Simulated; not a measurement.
Single-point calculation of In$_{16}$Ga$_{16}$As$_{31}$ (charge +1) (part 2 of 3)

The same run, continued: In$_{16}$Ga$_{16}$As$_{31}$ (defect cell, 63 atoms in the cell, total charge +1); DFT PBE, scalar-relativistic, plane waves, PAW, spin-polarised; cutoff 420 eV, 2×1×1 k-mesh, Gaussian smearing of 0.05 eV, collinear spins. The structure derives from a Materials Project entry.

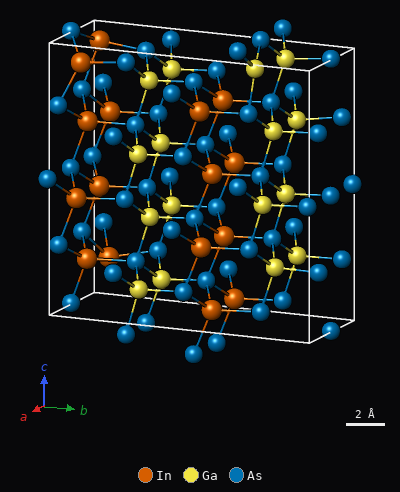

*The structure (ball-and-stick view of the cell of the calculation, seen slightly off an axis; bonded neighbours outside the cell are drawn too). An atom can appear more than once, as a periodic image.*

```
WARN: the starting moments were not kept: the SCF closed with an absolute magnetisation of 2.4e-5 μB, where they sum to 0.8 μB in size (4 sites). That is at most 0.1 of that sum. Measured as dr2_m measures the in/out step, that magnetisation stands 4.7e-12 eV from none, at or under the dr2_threshold of 1.0e-7 eV: it is no larger than a step whose dr2_m would equal this threshold. The system may hold no moment; this SCF shows only that its start led to no more than that. To try another start: raise the starting moments (crystal.atoms[].spin, magnetization.per_species, magnetization.initial_magnetization, or on a non-collinear deck that types none of these the spinor_matrix: blocks that start its atoms; where the total moment is fixed, keep their sum and leave initial_magnetization as it is; typed ones take the place of any that the run laid by itself, positive ones on a crystal's lanthanoids without a Hubbard term where scf.initial_density.shell_occupations: [] is typed) or, if the notice of its spin-set hold's release reads "site moments contracting" or "site moments show no strong build", lengthen the hold (scf.mixing.spin_hold: { on: { confirm: 4 } }). Each may lead to a state that holds a moment. A second SCF, from the converged charge density, with the starting moments and any scf.initial_density.shell_occupations laid on it anew, would have followed, and was not run: the deck does not ask for one (magnetization.retry_lost_moments is false, the default). To let it run, set magnetization.retry_lost_moments: true and run the deck again, where that key's refused combinations let it; where memory then withholds it, that run's warning says so.
SCF converged after 16 iterations
Magnetization: 0.0000 μB (440.0000 up, 440.0000 down)
Absolute magnetization: 0.0000 μB (∫|ρ↑−ρ↓|, with the PAW one-centre terms)
Spin contamination: 0.0000 ħ² per cell (⟨S²⟩ above its minimum at these occupations)
Per-site moments (μB) at R_I (Å): [(-2.641656905337417e-7, 1.0743109752430546), (-2.1274146927872148e-7, 1.1318023818086909), (-3.0434746562925126e-8, 1.1059450368141586), (4.840466201300903e-9, 1.081008372484027), (-4.001153181204029e-8, 1.0871141924967462), (-1.0012551226222889e-8, 1.0819028440450793), (-5.060134463441064e-9, 1.0857477636513626), (2.106868416122575e-9, 1.0853532309889007), (-7.358501360803277e-9, 1.0885114610566649), (7.170866296613216e-9, 1.0819740547749799), (-2.4393543665259803e-7, 1.1082395484880614), (2.326970658242979e-9, 1.084258862308682), (-6.615412466033775e-8, 1.0833631048355576), (-7.341366290847061e-10, 1.0838212190643124), (-1.0164612422015405e-8, 1.0829080308418135), (-2.174972100359796e-8, 1.0799170432748364), (-5.881318699597512e-7, 1.0238497632756103), (-8.068885009200112e-8, 1.0250122119163734), (-4.059794207231671e-8, 1.0301104945905395), (-3.2426088124801295e-8, 1.0281577244060236), (-5.085923917940493e-8, 1.0270387253379996), (-5.459250502869641e-8, 1.0245922828513612), (-2.0308886789606377e-8, 1.0269163299993187), (-7.294579865185349e-10, 1.024570946999302), (-1.1694853640786965e-8, 1.0249808401828044), (-6.2783256470225895e-9, 1.0279539735251482), (-4.5883998409072426e-8, 1.0234516693324351), (-1.4363448612532286e-8, 1.030237289251797), (-5.339595248553329e-8, 1.0272321878136657), (1.3898354915189584e-9, 1.0257555588586897), (-4.782689588768684e-8, 1.0255952950039713), (-5.820522099465445e-8, 1.0287854484402659), (5.861630781461532e-7, 1.0250122119163734), (4.009697405156794e-7, 1.0301104945905395), (1.1356642649044339e-7, 1.0281577244060236), (4.012239628761802e-7, 1.0270387253379996), (7.797708063328873e-8, 1.0245922828513612), (1.168796394749852e-7, 1.0269163299993187), (5.4858228432943494e-8, 1.024570946999302), (4.643708409217346e-8, 1.0249808401828044), (9.93808283840294e-8, 1.0279539735251482), (3.363985742173529e-7, 1.0234516693324351), (1.1057326226187709e-7, 1.030237289251797), (4.006913005722492e-7, 1.0272321878136657), (6.421173726344385e-8, 1.0257555588586897), (8.808642975067527e-8, 1.0255952950039713), (1.7529775505522345e-7, 1.0287854484402659), (4.695113598096859e-7, 1.0562457595382737), (4.2141413706706186e-7, 1.0472647913275401), (-2.1913849810717133e-8, 1.0485074763771682), (-2.088817855574115e-8, 1.041658755233088), (-4.642347216100143e-9, 1.05145415724065), (3.9789295395332165e-7, 1.0238497632756103), (-9.326405641259717e-9, 1.0506668758992588), (6.051482542544245e-8, 1.0528128230206335), (1.991076207139019e-8, 1.0553640161059548), (1.8850465843611374e-8, 1.0488273312876069), (4.6645123244891245e-7, 1.0490354177232284), (-1.8376489028012565e-9, 1.0517296303851549), (-5.71635014372017e-9, 1.0502809154884498), (8.086063511538128e-8, 1.0538460823936926), (4.2211241679498917e-7, 1.0267687578708211), (4.06455071405828e-7, 1.025980793702916)]
Free energy (F): -300655.608180 eV
Harris-Foulkes:  -300655.608180 eV  (|F-HF|=2.68e-9)
Internal energy: -300655.586334 eV  (E = F + TS)
E sigma→0 (E₀):  -300655.597257 eV
Entropy (-TS):   -0.021846 eV (-0.347 meV/atom)
Fermi energy:    6.979273 eV
--- Per-component energies (eV) ---
  E_band       = -10496.979015
  E_kinetic    = 8889.075625
  E_local      = -117978.766692  (includes V_loc(G=0)·N_el)
  E_nonlocal   = -8121.337431
  E_hartree    = 57949.459366
  E_xc         = -6973.163729
  E_vxc        = -4929.432268  (∫ρ·V_xc dr)
  E_paw        = -155198.787242  (= ΣΔE_a)
  E_vpaw       = -4255.429816  (= ΣTr[D̂ρ^β])
  E_aug_tail   = -0.001041  (compensation charges beyond the density's cutoff)
  E_ewald      = -79222.065190
  E_smearing   = -0.021846  (= −TS)
  E_closure    = -0.000000  (closes the sum)
  E_deformation_potential = 12.815860  (in the stress; not in F)
  Σ components = -300655.608180   (vs F -300655.608180, Δ=0.00e0)
--- Forces (eV/Å), atoms counted from 1 ---
  atom   1  In    -0.03400795    -0.04100751    -0.00031473
  atom   2  In    -0.00076784     0.01997783     0.01654462
  atom   3  In     0.00507507    -0.00758542     0.01189018
  atom   4  In     0.03104459     0.00368286    -0.12925831
  atom   5  In     0.00411303    -0.00197393    -0.01108920
  atom   6  In     0.02490967    -0.02964951    -0.11372336
  atom   7  In     0.06522147    -0.02416532    -0.02694326
  atom   8  In     0.04865835    -0.03387304    -0.11768930
  atom   9  In     0.05233791    -0.05094979    -0.03342111
  atom  10  In     0.03637780    -0.02003924    -0.12540868
  atom  11  In     0.02233771    -0.01768462    -0.01653077
  atom  12  In     0.05454297    -0.03132506    -0.14010897
  atom  13  In     0.03263485    -0.02052312    -0.04644406
  atom  14  In     0.05218553    -0.03783970    -0.13048868
  atom  15  In     0.04842777    -0.02863147    -0.12107658
  atom  16  In     0.04781697    -0.02757323    -0.12250994
  atom  17  Ga     0.00421219     0.00116397     0.00535229
  atom  18  Ga    -0.01827174     0.00933429    -0.02431738
  atom  19  Ga     0.01449984    -0.00736341    -0.02272448
  atom  20  Ga    -0.01002389     0.00563535     0.02970028
  atom  21  Ga     0.01861529    -0.01483680    -0.02752869
  atom  22  Ga     0.00193848    -0.00143357     0.02840631
  atom  23  Ga     0.03439227    -0.03318726    -0.02573974
  atom  24  Ga     0.01452158     0.00172483     0.02084212
  atom  25  Ga     0.04030872    -0.02500830    -0.01232235
  atom  26  Ga     0.00558318    -0.01881917     0.02055373
  atom  27  Ga     0.03073893    -0.01165727    -0.02190296
  atom  28  Ga     0.04365985    -0.04003687     0.01266131
  atom  29  Ga     0.02250844    -0.02195386    -0.02197921
  atom  30  Ga     0.03408211    -0.01806949     0.00967909
  atom  31  Ga     0.03986923    -0.01495969     0.00981218
  atom  32  Ga     0.03658169    -0.03218804    -0.00626709
  atom  33  As     0.02442518    -0.01349585     0.00948745
  atom  34  As     0.00721517    -0.00285384     0.02482107
  atom  35  As    -0.03474795     0.01130203     0.03398333
  atom  36  As    -0.01329565     0.00905919     0.01078634
  atom  37  As    -0.04070594     0.02083031     0.08217479
  atom  38  As    -0.04015536     0.02154613     0.03768318
  atom  39  As    -0.04182987     0.02097744     0.07683230
  atom  40  As    -0.04824108     0.03694636     0.04544856
  atom  41  As    -0.04773517     0.03276694     0.07219305
  atom  42  As    -0.06546139     0.02497591     0.04705114
  atom  43  As    -0.05587681     0.04175034     0.08672218
  atom  44  As    -0.04397339     0.06280447     0.03201460
  atom  45  As    -0.05052462     0.02876391     0.09772358
  atom  46  As    -0.05107240     0.02544108     0.09349911
  atom  47  As    -0.04607352     0.02709335     0.09967443
  atom  48  As    -0.00099953    -0.00111914     0.00239480
  atom  49  As    -0.00559393     0.00722208    -0.00950800
  atom  50  As    -0.00458257     0.00238927    -0.00468995
  atom  51  As    -0.00897334     0.00230856     0.03816305
  atom  52  As    -0.00181727     0.00602196    -0.00098310
  atom  53  As    -0.00085349     0.00305395     0.03132824
  atom  54  As    -0.02491667     0.01865910     0.01226568
  atom  55  As    -0.02712575     0.02311556     0.02839437
  atom  56  As    -0.02619557     0.02559823     0.01466160
  atom  57  As    -0.02734031     0.02015533     0.02824745
  atom  58  As    -0.02848565     0.02939834     0.01263283
  atom  59  As    -0.02263663     0.02027770     0.03831411
  atom  60  As    -0.03324983     0.01882817     0.01321998
  atom  61  As    -0.02029138     0.02305389     0.03031351
  atom  62  As    -0.01987342    -0.00010429     0.03238054
  atom  63  As    -0.00313579     0.02405932     0.01512876
  max |Σ_I F_I| component: 1.23e-5 eV/Å
--- Band table (eV) ---
  k-point 0 ↑: bands = ["-28.2003", "-28.1914", "-28.1852", "-28.1809", "-28.1731", "-28.1714", "-28.1690", "-28.1682", "-28.1678", "-28.1659", ... 319 levels left out ..., "-3.3677", "-3.3337", "-3.3300", "-3.2987", "-3.2536", "-3.2485", "-3.0618", "-3.0508", "-3.0366", "-3.0060", "-2.9722", "-2.9503", "-2.9405", "-2.9133", "-2.8495", "-2.8212", "-2.8183", "0.6842", "0.8451", "0.9515", "0.9771", "0.9945", "1.0511", "1.0863", "1.0908", "1.1292", "1.1504", "1.2164", "1.2712",
      "1.3879", "1.4419", "1.5301", "1.5415", "1.5954", "1.6869", "1.7778", "1.8226", "1.8855", "1.9521", "2.1109", "2.1666", "2.3149", "2.6067", "2.9697", "3.1126", "3.2102", "3.4112", "3.4862", "3.9665", "3.9757", "4.0157", "4.0748", "4.1141", "4.2326", "4.2995", "4.3333", "4.3377", "4.3755", "4.4153", "4.4284", "4.4682", "4.4958", "4.5147", "4.5372", "4.5676", "4.6094", "4.6717", "4.7358", "4.8320",
      "4.8422", "4.8647", "4.8785", "4.9558", "4.9596", "5.0900", "5.1036", "5.1342", "5.1665", "5.1987", "5.2671", "5.3338", "5.3635", "5.4004", "5.4079", "5.4233", "5.4718", "5.4932", "5.5245", "5.5894", "5.6821", "5.8386", "5.8560", "5.8656", "5.9273", "5.9962", "5.9985", "6.0452", "6.0625", "6.1684", "6.2134", "6.2239", "6.2547", "6.3194", "6.3423", "6.4175", "6.4246", "6.5071", "6.6439", "6.7015",
      "6.9123", "6.9470", "7.0078", "7.5606", "7.8203", "8.1088", "8.1386", "8.2180", "8.4217", "8.5109", "8.5777", "8.5939", "8.6187", "8.7075", "8.7483", "8.7877", "8.8252", "8.8955", "8.9026", "8.9543", "9.0396", "9.1206", "9.1927", "9.2536", "9.3316", "9.3655", "9.4192", "9.4293", "9.4808", "9.5746", "9.5900", "9.6242", "9.6522", "9.6892", "9.7093", "9.7411", "9.7844", "9.8273", "10.0165", "10.0893",
      "10.4066", "10.7079", "10.7954", "10.7967", "10.8285", "10.8789", "10.9025", "10.9612", "11.0291", "11.0993", "11.1380", "11.2121", "11.2420", "11.2710", "11.2857", "11.3224", "11.3495", "11.4081", "11.4284", "11.4503", "11.5327", "11.6144", "11.6153", "11.6518", "11.6691", "11.6869", "11.7370", "11.7481", "11.7946", "11.8041", "11.8170", "11.8412", "11.8673", "11.8794", "11.9209", "11.9808", "12.0351", "12.0852", "12.1086", "12.1597",
      "12.1967", "12.2233", "12.2478", "12.2794", "12.2957", "12.3717", "12.3847", "12.4248", "12.4671", "12.5193", "12.5535"]
```

Cost: the run behind this (63 atoms in its input) needed 2.9 min on 8 threads of Arm Neoverse V2, with a peak memory of 12 GiB. Launch command: `dft run input.yaml --threads 8 --pin off --max-ram 16384MiB --backend cpu --events-out ev --progress --plain --runs-dir out`. The host was shared with other jobs. The program was a development build.
